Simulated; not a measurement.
Run report: Ti2C, geometry relaxation

- system: Ti2C (R-3m, 3 atoms in the cell)
- method: DFT, LDA, PAW with the program's default frozen-core files, scalar-relativistic, no spin polarisation

The structure derives from a Materials Project entry. It belongs to a series of runs on one base structure; here: shape and atoms relaxed at 1 of the volume.

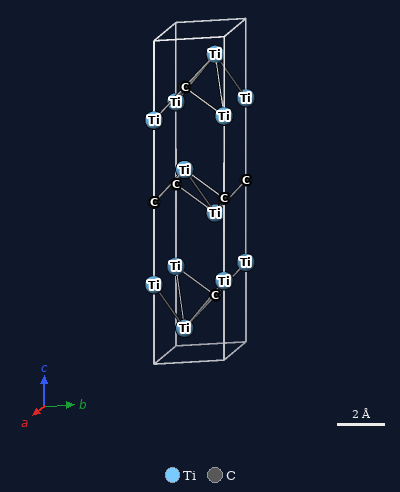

*The input geometry (ball-and-stick view of the cell 3 times as large as that of the calculation, set on its symmetry axes, seen slightly off an axis).*

**Key numbers**

| quantity | value |
| --- | --- |
| outcome | converged |
| space group (tolerance 0.01 Å) | R-3m (166) |
| electrons treated | 28 |
| free energy | −5145.6941 eV |
| Fermi energy | 12.960 eV |
| pressure | −7.20 GPa |
| final volume | 39.58 Å³ |
| largest force (length of the vector) at the end | under 0.001 eV/Å |
| final cell | a = 5.162 Å, b = 5.162 Å, c = 5.162 Å, α = 34.61°, β = 34.61°, γ = 34.61° |
| hardware | 1 thread of Arm Neoverse V1, 24 GiB of memory available, shared host |
| wall time | 51 s |
| peak memory | 0.46 GiB |

**Remarks**

The cell is under a tension of 7.2 GPa at this level, so it is not at its volume of zero pressure.

**Input file**
```yaml
crystal:
  lattice:
    - [1.540698181, 0.8895225095, 4.8137698526]
    - [-1.540698181, 0.8895225095, 4.8137698526]
    - [0.0, -1.779045019, 4.8137698526]
  atoms:
    - { symbol: Ti, position: [0.24549783, 0.24549783, 0.24549783] }
    - { symbol: Ti, position: [0.75450217, 0.75450217, 0.75450217] }
    - { symbol: C, position: [0.5, 0.5, 0.5] }
kpoints:
  mp_grid: { grid: [14, 14, 14] }
scf:
  occupations: { method: fermi_dirac, width: 0.05 }
hamiltonian:
  xc: lda
  pseudopotentials: { kind: paw }
output:
  forces: true
  stress: true
relax:
  f_tol: 0.01
  max_steps: 30
  cell: { stress_tol: 0.05, fix: [volume] }
```

Run as:
```bash
dft run input.yaml --threads 1 --pin off --max-ram 3072MiB --backend cpu --events-out ev --progress --plain --runs-dir out
```

**Log**
```
basis.fft_grid_basis auto: the FFT boxes are laid along the combinations [[1, 0, -1], [0, 1, -1], [0, 0, 1]] of the cell's own vectors, 3.081, 3.081 and 5.132 Å long. The dense box has 24×24×36 points. Along the cell's own vectors, as sized, it would have 36×36×36, 2.25 times as many. Of the 12 symmetry operations that the crystal satisfies within crystal.symmetry.tolerance (time reversal apart; of a slab, those that keep its plane) the dense box along the cell's own vectors carries 12, and the one as laid loses 8 of those. basis.fft_grid_basis: typed keeps the cell's own vectors: state it where this run's energies or levels are differenced outside the engine with another run's, or held beside a run that keeps those vectors.
Engine: dft, aarch64-unknown-linux-gnu
Pseudopotentials: kind: paw
Pseudopotential: Ti, paw, valence charge 12, recommended cutoff 420 eV (normal), Ti.paw
Pseudopotential: C, paw, valence charge 4, recommended cutoff 420 eV (normal), C.paw
Functional definition: SPW92
  exchange = slater_x
  correlation = pw_c
Crystal: 3 atoms, lattice volume = 39.583 Å³
Basis set: ecut = 420 eV, 785 PW (Γ), FFT grids on a1−a3, a2−a3, a3
Bands: 18, of which v1, the nominal top of the filled ones, is band 14 counted from 1 (13 counted from 0)
Symmetry: 12 space group operations
Space group: R-3m (ITA 166), of the structure as read, at distance tolerance 3.4e-5 Å
k-points: 288 of 2744
Non-local potential: Ti, projectors of the file, l = 0: 3, l = 1: 2, l = 2: 3, l = 3: 1
Non-local potential: C, projectors of the file, l = 0: 2, l = 1: 2, l = 2: 1
PAW form: soft (Blöchl's): semilocal exchange-correlation on the pseudo side does not see the compensation charge
PAW frozen core: Ti, regenerated for the run's functional, and the local potential with it (the file was generated under x = pbe(κ = 0.804, μ = 0.2195149727645171), c = pbe(β = 0.06672455060314922))
PAW frozen core: C, regenerated for the run's functional, and the local potential with it (the file was generated under x = pbe(κ = 0.804, μ = 0.2195149727645171), c = pbe(β = 0.06672455060314922))
PAW one-centre angular grid: Ti, 590 points (default); XC on 64 Gauss nodes
PAW one-centre angular grid: C, 110 points (default); XC on 64 Gauss nodes
Initial density: superposition of atomic densities (neutral atoms: chi_scale 0, normalization atom), corrected by the library's trained network
Initial wavefunctions: pseudopotential atomic-orbital guess
Functional: x = slater, c = lda
SCF iter   1: F=—  HF=-5145.693543 eV  |F-HF|=—  |Δ(HF+E_count)|=         —  Δρ=8.99e-3  dr2=2.74e-2  ethr=1.77e-3  ⟨swp⟩=4.2  Hψ=20182  notcnv=0
preconditioner: auto → Kerker (q_TF=auto, 2.575 Å⁻¹)  [metal: Δε(μ)=0.007 eV  Ē_g=5.299 eV  σ=0.050 eV  W_gap=0.04  n_scr=14 (ndim 8)  ℏωp=20.4 eV  f_vac=0.000  D(μ)=1.83/eV (n_scr^D=16)]
SCF iter   2: F=—  HF=-5145.687928 eV  |F-HF|=—  |Δ(HF+E_count)|=   5.62e-3  Δρ=5.04e-3  dr2=1.18e-2  ethr=9.78e-5  ⟨swp⟩=1.7  Hψ=7730  notcnv=0
SCF iter   3: F=—  HF=-5145.684967 eV  |F-HF|=—  |Δ(HF+E_count)|=   2.96e-3  Δρ=7.81e-4  dr2=5.90e-4  ethr=4.21e-5  ⟨swp⟩=2.1  Hψ=6025  notcnv=0
SCF iter   4: F=—  HF=-5145.684833 eV  |F-HF|=—  |Δ(HF+E_count)|=   1.33e-4  Δρ=2.93e-4  dr2=4.01e-5  ethr=2.11e-6  ⟨swp⟩=2.0  Hψ=6612  notcnv=0
SCF iter   5: F=—  HF=-5145.684823 eV  |F-HF|=—  |Δ(HF+E_count)|=   1.06e-5  Δρ=9.14e-5  dr2=5.85e-6  ethr=1.43e-7  ⟨swp⟩=2.0  Hψ=6934  notcnv=0
SCF iter   6: F=—  HF=-5145.684821 eV  |F-HF|=—  |Δ(HF+E_count)|=   1.22e-6  Δρ=2.35e-5  dr2=1.81e-7  ethr=2.09e-8  ⟨swp⟩=2.0  Hψ=6798  notcnv=0
SCF iter   7: F=-5145.684821 eV  HF=-5145.684821 eV  |F-HF|=5.49e-9  |Δ(HF+E_count)|=   3.03e-8  Δρ=7.44e-6  dr2=1.82e-8  ethr=3.57e-10  ⟨swp⟩=4.0  Hψ=15574  notcnv=0
SCF 1 converged in 7 iterations: F = -5145.684821 eV  dr2 = 1.82e-8
  greatest PAW one-centre occupation: 0.999 electrons in one spin orbital (limit 2), on the Ti atom at site 1 (counted from 0), in its partial waves of l = 0
relax step   1: F+E_penalty+E_count = -5145.68482144 eV  Δ(F+E_penalty+E_count) = +0.000e0 eV  max|allowed force component| = 3.807e-1 eV/Å  Δτ_max = 0.0000 Å  P = -9.276 GPa  Ω = 39.583 Å³  fix = [volume]  reactions: volume -9.276 GPa  (7 SCF iters, dr2 threshold 1.00e-7 eV, accepted)
Basis set: ecut = 420 eV, 773 PW (Γ), FFT grids on a1−a3, a2−a3, a3
Initial density: handed on by an earlier stage of this run
Initial wavefunctions: those handed on with the density
iter 1 solved again at ethr=1.01e-4 eV; its pass at ethr=3.10e-3 eV (dr2=2.83e-2 eV) is discarded
SCF iter   1: F=—  HF=-5145.700422 eV  |F-HF|=—  |Δ(HF+E_count)|=         —  Δρ=5.67e-3  dr2=2.81e-2  ethr=1.01e-4  ⟨swp⟩=1.0  Hψ=33438  notcnv=0
preconditioner: auto → Kerker (q_TF=auto, 2.575 Å⁻¹)  [metal: Δε(μ)=0.004 eV  Ē_g=5.372 eV  σ=0.050 eV  W_gap=0.02  n_scr=14 (ndim 8)  ℏωp=20.4 eV  f_vac=0.000  D(μ)=1.88/eV (n_scr^D=22)]
SCF iter   2: F=—  HF=-5145.695932 eV  |F-HF|=—  |Δ(HF+E_count)|=   4.49e-3  Δρ=2.40e-3  dr2=6.94e-3  ethr=1.00e-4  ⟨swp⟩=2.0  Hψ=5946  notcnv=0
SCF iter   3: F=—  HF=-5145.694330 eV  |F-HF|=—  |Δ(HF+E_count)|=   1.60e-3  Δρ=7.49e-4  dr2=9.72e-4  ethr=2.48e-5  ⟨swp⟩=2.0  Hψ=6318  notcnv=0
SCF iter   4: F=—  HF=-5145.694075 eV  |F-HF|=—  |Δ(HF+E_count)|=   2.55e-4  Δρ=2.70e-4  dr2=4.82e-5  ethr=3.47e-6  ⟨swp⟩=2.0  Hψ=6615  notcnv=0
SCF iter   5: F=—  HF=-5145.694059 eV  |F-HF|=—  |Δ(HF+E_count)|=   1.59e-5  Δρ=7.06e-5  dr2=1.68e-6  ethr=1.72e-7  ⟨swp⟩=2.0  Hψ=6919  notcnv=0
SCF iter   6: F=-5145.694059 eV  HF=-5145.694059 eV  |F-HF|=2.76e-8  |Δ(HF+E_count)|=   3.33e-7  Δρ=1.30e-5  dr2=7.15e-8  ethr=1.07e-9  ⟨swp⟩=4.0  Hψ=16880  notcnv=0
SCF 2 converged in 6 iterations: F = -5145.694059 eV  dr2 = 7.15e-8
relax step   2: F+E_penalty+E_count = -5145.69405858 eV  Δ(F+E_penalty+E_count) = -9.237e-3 eV  max|allowed force component| = 1.364e-3 eV/Å  Δτ_max = 0.0228 Å  P = -7.147 GPa  Ω = 39.583 Å³  energy of the carried Pulay correction = +1.577e-17 eV  fix = [volume]  reactions: volume -7.147 GPa  (6 SCF iters, dr2 threshold 3.00e-7 eV, accepted)
iter 1 solved again at ethr=3.12e-8 eV; its pass at ethr=3.10e-3 eV (dr2=8.75e-6 eV) is discarded
SCF iter   1: F=—  HF=-5145.694084 eV  |F-HF|=—  |Δ(HF+E_count)|=         —  Δρ=1.74e-4  dr2=9.88e-6  ethr=3.12e-8  ⟨swp⟩=2.1  Hψ=32776  notcnv=0
preconditioner: auto → Kerker (q_TF=auto, 2.575 Å⁻¹)  [metal: Δε(μ)=0.005 eV  Ē_g=5.322 eV  σ=0.050 eV  W_gap=0.02  n_scr=14 (ndim 8)  ℏωp=20.4 eV  f_vac=0.000  D(μ)=1.98/eV (n_scr^D=22)]
SCF iter   2: F=—  HF=-5145.694081 eV  |F-HF|=—  |Δ(HF+E_count)|=   2.56e-6  Δρ=8.62e-5  dr2=2.61e-6  ethr=3.12e-8  ⟨swp⟩=2.2  Hψ=6494  notcnv=0
SCF iter   3: F=—  HF=-5145.694080 eV  |F-HF|=—  |Δ(HF+E_count)|=   9.22e-7  Δρ=2.02e-5  dr2=2.31e-7  ethr=9.33e-9  ⟨swp⟩=2.0  Hψ=6704  notcnv=0
iter 4 did not close the SCF: its close was put off for the readings that it lacked (scf_convergence_deferred on its scf_iter line)
SCF iter   4: F=-5145.694080 eV  HF=-5145.694080 eV  |F-HF|=1.74e-8  |Δ(HF+E_count)|=   7.74e-8  Δρ=6.03e-6  dr2=2.39e-8  ethr=8.25e-10  ⟨swp⟩=2.0  Hψ=6900  notcnv=0
iter 5 did not close the SCF: its close was put off for the readings that it lacked (scf_convergence_deferred on its scf_iter line)
SCF iter   5: F=-5145.694080 eV  HF=-5145.694080 eV  |F-HF|=9.42e-10  |Δ(HF+E_count)|=   6.06e-9  Δρ=2.12e-6  dr2=1.75e-9  ethr=8.55e-11  ⟨swp⟩=2.8  Hψ=8728  notcnv=0
SCF iter   6: F=-5145.694080 eV  HF=-5145.694080 eV  |F-HF|=6.55e-11  |Δ(HF+E_count)|=  4.29e-10  Δρ=4.27e-7  dr2=8.93e-11  ethr=6.24e-12  ⟨swp⟩=1.1  Hψ=15123  notcnv=0
SCF 3 converged in 6 iterations: F = -5145.694080 eV  dr2 = 8.93e-11
relax step   3: F+E_penalty+E_count = -5145.69408029 eV  Δ(F+E_penalty+E_count) = -2.171e-5 eV  max|allowed force component| = 7.723e-3 eV/Å  Δτ_max = 0.0003 Å  P = -7.190 GPa  Ω = 39.583 Å³  energy of the carried Pulay correction = -2.366e-17 eV  fix = [volume]  reactions: volume -7.190 GPa  (6 SCF iters, dr2 threshold 8.53e-8 eV, accepted)
iter 1 solved again at ethr=1.82e-8 eV; its pass at ethr=3.10e-3 eV (dr2=5.10e-6 eV) is discarded
SCF iter   1: F=—  HF=-5145.694094 eV  |F-HF|=—  |Δ(HF+E_count)|=         —  Δρ=6.78e-5  dr2=4.85e-6  ethr=1.82e-8  ⟨swp⟩=2.0  Hψ=32610  notcnv=0
preconditioner: auto → Kerker (q_TF=auto, 2.575 Å⁻¹)  [metal: Δε(μ)=0.004 eV  Ē_g=5.322 eV  σ=0.050 eV  W_gap=0.02  n_scr=14 (ndim 8)  ℏωp=20.4 eV  f_vac=0.000  D(μ)=1.99/eV (n_scr^D=22)]
SCF iter   2: F=—  HF=-5145.694093 eV  |F-HF|=—  |Δ(HF+E_count)|=   7.58e-7  Δρ=3.83e-5  dr2=1.74e-6  ethr=1.73e-8  ⟨swp⟩=1.1  Hψ=5244  notcnv=0
SCF iter   3: F=—  HF=-5145.694093 eV  |F-HF|=—  |Δ(HF+E_count)|=   5.09e-7  Δρ=1.18e-5  dr2=1.84e-7  ethr=6.20e-9  ⟨swp⟩=2.0  Hψ=6561  notcnv=0
iter 4 did not close the SCF: its close was put off for the readings that it lacked (scf_convergence_deferred on its scf_iter line)
SCF iter   4: F=-5145.694093 eV  HF=-5145.694093 eV  |F-HF|=4.12e-9  |Δ(HF+E_count)|=   4.79e-8  Δρ=3.54e-6  dr2=6.21e-9  ethr=6.55e-10  ⟨swp⟩=2.0  Hψ=6813  notcnv=0
iter 5 did not close the SCF: its close was put off for the readings that it lacked (scf_convergence_deferred on its scf_iter line)
SCF iter   5: F=-5145.694093 eV  HF=-5145.694093 eV  |F-HF|=2.16e-10  |Δ(HF+E_count)|=   1.86e-9  Δρ=1.31e-6  dr2=4.70e-10  ethr=2.22e-11  ⟨swp⟩=2.2  Hψ=7388  notcnv=0
SCF iter   6: F=-5145.694093 eV  HF=-5145.694093 eV  |F-HF|=1.27e-11  |Δ(HF+E_count)|=  1.38e-10  Δρ=2.46e-7  dr2=2.72e-11  ethr=1.68e-12  ⟨swp⟩=1.0  Hψ=16079  notcnv=0
SCF 4 converged in 6 iterations: F = -5145.694093 eV  dr2 = 2.72e-11
relax step   4: F+E_penalty+E_count = -5145.69409278 eV  Δ(F+E_penalty+E_count) = -1.249e-5 eV  max|allowed force component| = 2.178e-4 eV/Å  Δτ_max = 0.0002 Å  P = -7.202 GPa  Ω = 39.583 Å³  fix = [volume]  reactions: volume -7.202 GPa  (6 SCF iters, dr2 threshold 3.36e-8 eV, accepted)
Initial wavefunctions: pseudopotential atomic-orbital guess (no wavefunctions were taken with the density)
iter 1 solved again at ethr=3.99e-8 eV; its pass at ethr=3.10e-3 eV (dr2=1.12e-5 eV) is discarded
SCF iter   1: F=—  HF=-5145.694104 eV  |F-HF|=—  |Δ(HF+E_count)|=         —  Δρ=2.48e-5  dr2=2.56e-8  ethr=3.99e-8  ⟨swp⟩=3.0  Hψ=33804  notcnv=0
preconditioner: auto → Kerker (q_TF=auto, 2.575 Å⁻¹)  [metal: Δε(μ)=0.004 eV  Ē_g=5.323 eV  σ=0.050 eV  W_gap=0.02  n_scr=14 (ndim 8)  ℏωp=20.4 eV  f_vac=0.000  D(μ)=1.98/eV (n_scr^D=22)]
SCF iter   2: F=—  HF=-5145.694104 eV  |F-HF|=—  |Δ(HF+E_count)|=   8.46e-7  Δρ=1.32e-5  dr2=7.30e-9  ethr=9.15e-11  ⟨swp⟩=2.2  Hψ=7646  notcnv=0
iter 3 did not close the SCF: its close was put off for the readings that it lacked (scf_convergence_deferred on its scf_iter line)
SCF iter   3: F=-5145.694104 eV  HF=-5145.694104 eV  |F-HF|=1.46e-11  |Δ(HF+E_count)|=   1.49e-8  Δρ=3.26e-7  dr2=2.44e-11  ethr=2.61e-11  ⟨swp⟩=1.8  Hψ=5830  notcnv=0
iter 4 did not close the SCF: its close was put off for the readings that it lacked (scf_convergence_deferred on its scf_iter line)
SCF iter   4: F=-5145.694104 eV  HF=-5145.694104 eV  |F-HF|=1.82e-12  |Δ(HF+E_count)|=  5.46e-12  Δρ=1.17e-7  dr2=3.87e-12  ethr=1.00e-12  ⟨swp⟩=1.0  Hψ=5184  notcnv=0
iter 5 did not close the SCF: its close was put off for the readings that it lacked (scf_convergence_deferred on its scf_iter line)
SCF iter   5: F=-5145.694104 eV  HF=-5145.694104 eV  |F-HF|=9.09e-13  |Δ(HF+E_count)|=  9.09e-13  Δρ=4.12e-8  dr2=5.85e-13  ethr=1.00e-12  ⟨swp⟩=1.0  Hψ=5184  notcnv=0
iter 6 did not close the SCF: its close was put off for the readings that it lacked (scf_convergence_deferred on its scf_iter line)
SCF iter   6: F=-5145.694104 eV  HF=-5145.694104 eV  |F-HF|=0.00e0  |Δ(HF+E_count)|=  9.09e-13  Δρ=1.19e-8  dr2=5.25e-14  ethr=1.00e-12  ⟨swp⟩=1.0  Hψ=5184  notcnv=0
SCF iter   7: F=-5145.694104 eV  HF=-5145.694104 eV  |F-HF|=9.09e-13  |Δ(HF+E_count)|=  9.09e-13  Δρ=2.29e-9  dr2=2.05e-15  ethr=1.00e-12  ⟨swp⟩=2.5  Hψ=15715  notcnv=0
SCF 5 converged in 7 iterations: F = -5145.694104 eV  dr2 = 2.05e-15
relax step   5: F+E_penalty+E_count = -5145.69410356 eV  Δ(F+E_penalty+E_count) = -1.078e-5 eV  max|allowed force component| = 2.490e-4 eV/Å  Δτ_max = 0.0000 Å  P = -7.202 GPa  Ω = 39.583 Å³  fix = [volume]  reactions: volume -7.202 GPa  stress off target by 1.07e-2 GPa on what of the cell is left free  SCF on the basis re-selected at this cell (its energy is not comparable with the rows above)  (7 SCF iters)
```

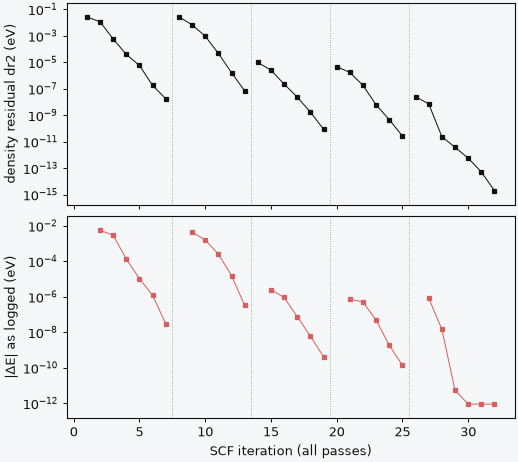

*Convergence of the self-consistent field: density residual dr2 and size of the energy change against the SCF iteration. The dotted lines part the SCF passes of the relaxation: geometry steps, rejected trials and re-solves on a re-selected basis.*

The 5 passes take 6 to 7 iterations each, 32 in all.

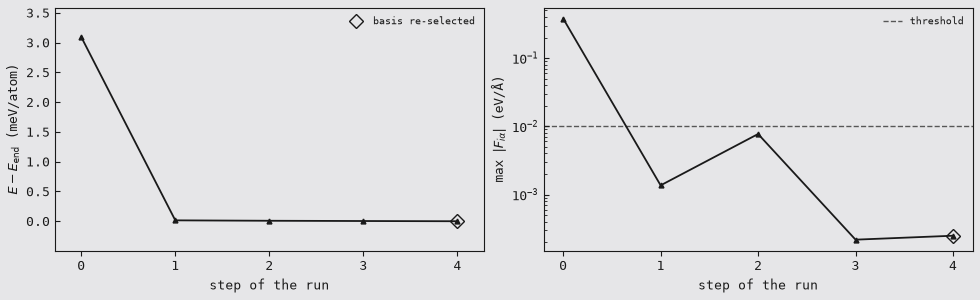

*Progress of the relaxation, step by step (the first geometry is step 0 here and step 1 in the log).*

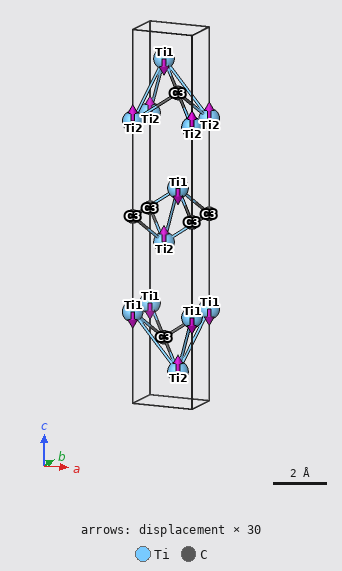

*The starting structure with the displacements (without the part carried along by the change of the cell) as pink arrows, magnified 30 times (ball-and-stick view of the cell 3 times as large as that of the calculation, set on its symmetry axes, seen slightly off an axis).*

Over 3 geometry steps the energy falls by 3.1 meV per atom. Largest force component: 0.38 eV/Å at the start, 0.00025 eV/Å at the end. The pressure goes from −9.28 to −7.20 GPa. The largest moves relative to the cell, 0.022 Å, are those of Ti1 and Ti2. C stays in place. The drawn cell changes at constant volume: a = b 3.081 → 3.071 Å (−0.4 %), c 14.441 → 14.543 Å (+0.7 %). Distances before and after: Ti1–Ti2 2.889 → 2.863 Å, Ti1–C3 2.112 → 2.099 Å. The space group stays R-3m (No. 166). A last SCF at the same geometry on a re-selected plane-wave basis shifts the energy by next to nothing (0.0 meV per atom). (Atoms are counted from 1 in the order of the input.)

```
basis re-selected at this cell: Δ(F+E_penalty+E_count) = -1.078e-5 eV, ΔP = -0.000 GPa vs the last step (what re-selecting the basis moved, of the pressure what is left beyond the Pulay correction that the steps carried, after the strain that the cell walked since its last selection, with what the two solves' SCF thresholds leave and, on support functions, any second-order correction that the steps lacked; it is no measure of the basis error at this ecutwfc). This SCF's stress stands 1.07e-2 GPa from its target on what of the cell is left free (relax.cell.stress_tol is 5.00e-2 GPa) and its largest allowed force component is 2.49e-4 eV/Å (relax.f_tol is 1.00e-2 eV/Å): within both
SCF converged after 7 iterations
Free energy (F): -5145.694104 eV
Harris-Foulkes:  -5145.694104 eV  (|F-HF|=9.09e-13)
Internal energy: -5145.677900 eV  (E = F + TS)
E sigma→0 (E₀):  -5145.686002 eV
Entropy (-TS):   -0.016204 eV (-5.401 meV/atom)
Fermi energy:    12.960495 eV
--- Per-component energies (eV) ---
  E_band       = -297.674992
  E_kinetic    = 635.283386
  E_local      = -1805.285258  (includes V_loc(G=0)·N_el)
  E_nonlocal   = 49.002096
  E_hartree    = 738.419509
  E_xc         = -242.823078
  E_vxc        = -304.948753  (∫ρ·V_xc dr)
  E_paw        = -2088.223259  (= ΣΔE_a)
  E_vpaw       = -348.565705  (= ΣTr[D̂ρ^β])
  E_aug_tail   = 0.000224  (compensation charges beyond the density's cutoff)
  E_ewald      = -2432.766253
  E_core_change = 0.714733  (= ΣΔE_core)
  E_smearing   = -0.016204  (= −TS)
  E_closure    = 0.000000  (closes the sum)
  Σ components = -5145.694104   (vs F -5145.694104, Δ=0.00e0)
--- Forces (eV/Å), atoms counted from 1 ---
  atom   1  Ti    -0.00000000    -0.00000000    -0.00024897
  atom   2  Ti     0.00000000     0.00000000     0.00024897
  atom   3  C      0.00000000     0.00000000     0.00000000
  max |Σ_I F_I| component: 3.70e-17 eV/Å
--- Stress (GPa, compression-positive) ---
       -7.207763       0.000000       0.000000
        0.000000      -7.207763      -0.000000
        0.000000      -0.000000      -7.191676
  P = ⅓ Tr σ = -7.2024 GPa (-72.024 kbar)
--- Relaxed structure (4 steps of the walk, 4 accepted, 1 SCFs on fresh bases) ---
  F+E_penalty+E_count = -5145.69410356 eV   max|allowed force component| = 2.490e-4 eV/Å   (the final SCF, on the basis selected at the relaxed cell)
  cell:  # Å, volume = 39.5832 Å³
    - [1.5353000866407949, 0.886405918308919, 4.847679660491479]
    - [-1.5353000866407949, 0.886405918308919, 4.847679660491479]
    - [-1.0526718178743438e-33, -1.772811836617838, 4.847679660491479]
  atoms:
    - { symbol: Ti, position: [0.24395148168953712, 0.24395148168953712, 0.24395148168953712] }
    - { symbol: Ti, position: [0.756048518310463, 0.756048518310463, 0.756048518310463] }
    - { symbol: C, position: [0.5000000000000001, 0.5000000000000001, 0.5000000000000001] }
```

**Trajectory as extended XYZ (Å, eV, eV/Å), 5 frames, from step=1 to step=5**
```
3
Lattice="1.5407 0.8895 4.8138 -1.5407 0.8895 4.8138 0.0000 -1.7790 4.8138" Properties=species:S:1:pos:R:3:forces:R:3 step=1 energy=-5145.68482 pressure_GPa=-9.28
Ti    0.0000    0.0000    3.5453    0.0000   0.0000  -0.3807
Ti    0.0000    0.0000   10.8960    0.0000   0.0000   0.3807
C     0.0000    0.0000    7.2207    0.0000   0.0000   0.0000
3
Lattice="1.5345 0.8860 4.8524 -1.5345 0.8860 4.8524 0.0000 -1.7719 4.8524" Properties=species:S:1:pos:R:3:forces:R:3 step=2 energy=-5145.69406 pressure_GPa=-7.15
Ti    0.0000    0.0000    3.5508    0.0000   0.0000   0.0014
Ti    0.0000    0.0000   11.0065    0.0000   0.0000  -0.0014
C     0.0000    0.0000    7.2787    0.0000   0.0000   0.0000
3
Lattice="1.5357 0.8866 4.8452 -1.5357 0.8866 4.8452 0.0000 -1.7733 4.8452" Properties=species:S:1:pos:R:3:forces:R:3 step=3 energy=-5145.69408 pressure_GPa=-7.19
Ti    0.0000    0.0000    3.5458    0.0000   0.0000   0.0077
Ti    0.0000    0.0000   10.9898    0.0000   0.0000  -0.0077
C     0.0000    0.0000    7.2678    0.0000   0.0000   0.0000
3
Lattice="1.5353 0.8864 4.8477 -1.5353 0.8864 4.8477 0.0000 -1.7728 4.8477" Properties=species:S:1:pos:R:3:forces:R:3 step=4 energy=-5145.69409 pressure_GPa=-7.20
Ti    0.0000    0.0000    3.5478    0.0000   0.0000  -0.0002
Ti    0.0000    0.0000   10.9952    0.0000   0.0000   0.0002
C     0.0000    0.0000    7.2715    0.0000   0.0000   0.0000
3
Lattice="1.5353 0.8864 4.8477 -1.5353 0.8864 4.8477 0.0000 -1.7728 4.8477" Properties=species:S:1:pos:R:3:forces:R:3 step=5 energy=-5145.69410 pressure_GPa=-7.20
Ti    0.0000    0.0000    3.5478    0.0000   0.0000  -0.0002
Ti    0.0000    0.0000   10.9952    0.0000   0.0000   0.0002
C     0.0000    0.0000    7.2715    0.0000   0.0000   0.0000
```
